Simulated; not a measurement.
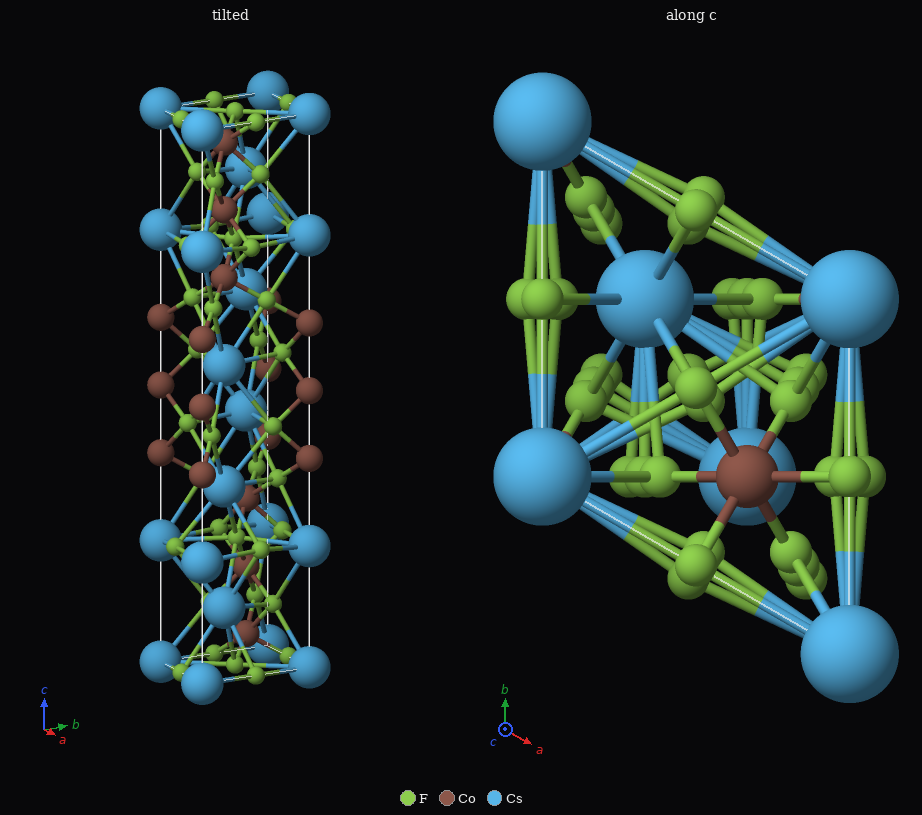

Drawn in the ball-and-stick manner and seen slightly off an axis and along the c axis. The conventional unit cell is outlined; an atom on or near a face, edge or corner is repeated at each equivalent position. Cell: a = 6.17 Å, b = 6.17 Å, c = 22.52 Å, α = 90.00°, β = 90.00°, γ = 120.00°.

This is a structure as deposited in the Crystallography Open Database, scaled to 98.8 % of the listed volume, not relaxed. It was the input of a calculation with the program.

State composition, symmetry and coordination.

Answer. The formula is CsCoF$_{3}$. Space group: R-3m (No. 166). Lattice: rhombohedral (trigonal R). With Z = 9, the cell contains 9 Cs, 9 Co, 27 F. The F atoms are each bonded to four Cs and two Co in a distorted octahedral arrangement (about 3.1 to 3.3 Å to Cs, 2.0 Å to Co). Co is linked to six F in a distorted octahedral arrangement at about 2.0 Å. Every Cs atom has twelve F at about 3.1 to 3.3 Å as neighbours. Some metal-metal contacts may not be counted. The bonds build a three-dimensional framework.

Computational set-up: DFT, PAW plane waves, PBEsol, plane waves to 420 eV, k-points about 0.30 Å⁻¹ apart, Gaussian smearing of 0.19 eV, collinear spins.

Which atoms carry magnetic moments in this run, and how do they order?

Answer. The state reached is ferromagnetic. Sizes: Co 2.5 μB; net moment 9.0 μB in the run's cell of 15 atoms.

Is it conducting or gapped at this level?

Answer. No gap: in this calculation bands cross the Fermi level.

How are the electrons shared out in a Bader analysis?

Answer. Cs +0.91 e; Co +1.35 to +1.39 e; F -0.76 e.

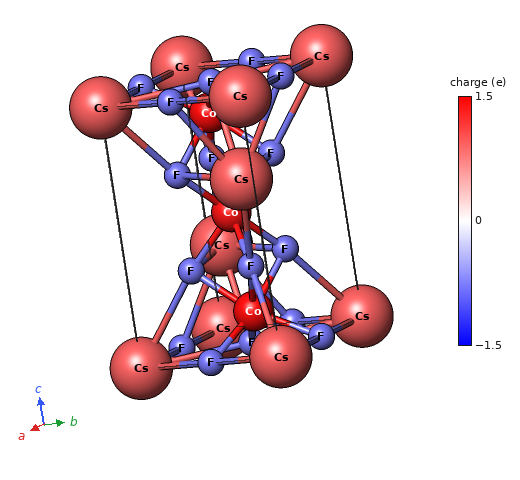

The atoms coloured by those charges. The run's cell of 15 atoms is drawn in a reduced setting, so axes and origin can differ from the first picture.

Does this geometry sit at a stationary point of the energy?

Answer. No. The largest force is 0.55 eV/Å, on Co. The pressure is -1.1 GPa, so the cell would contract. The stress isn't hydrostatic: its largest component is 2.2 GPa in size.

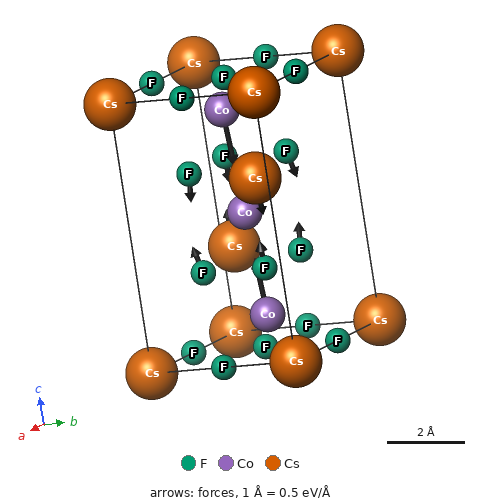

The forces as arrows. The run's cell of 15 atoms is drawn in a reduced setting, so axes and origin can differ from the first picture.

Cost: the run behind this (15 atoms in its input) took 2.5 min of wall time on 2 threads (processor not recorded). The program was a development build.
